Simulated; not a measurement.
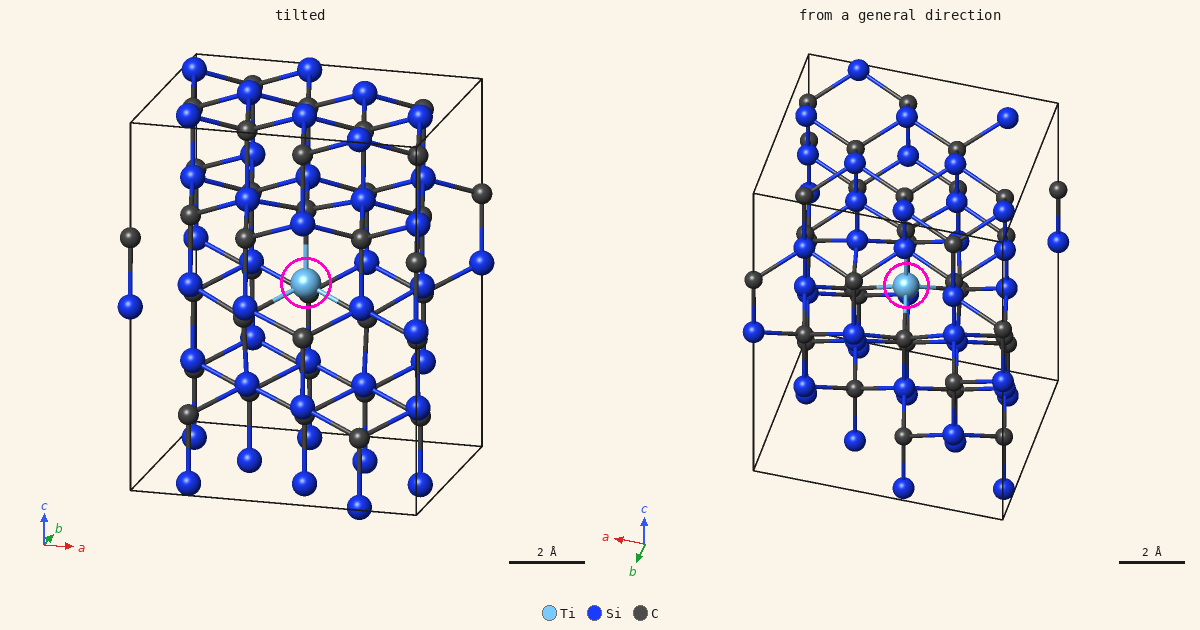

This ball-and-stick model is shown slightly off an axis and from a general direction. One supercell is framed, with atoms on its boundary repeated. The host is SiC, in a cell of 64 sites, and the cell carries a charge of -1. A ring marks the defect's site.

**What imperfection does the supercell contain?**

Titanium on a silicon site (a substitutional impurity). It is bonded to four C in a tetrahedral arrangement at about 2.0 Å.

Setup: unnamed code, DFT PBE, scalar-relativistic, plane waves, PAW; 420 eV cutoff, the zone sampled with 2×2×2 points, Gaussian smearing of 0.01 eV, collinear spins.

**Is the defect spin-polarised?**

Yes, a net moment of 1.0 μB per cell in this solution.

The atoms were relaxed in the host's cell with DFT PBE, scalar-relativistic, plane waves, PAW.

Cost: the PBE relaxation behind this (64 atoms in its input) took 1.9 min of wall time on 8 threads of Arm Neoverse V2, with a peak memory of 4.8 GiB. The machine was shared, and the program was a development build.
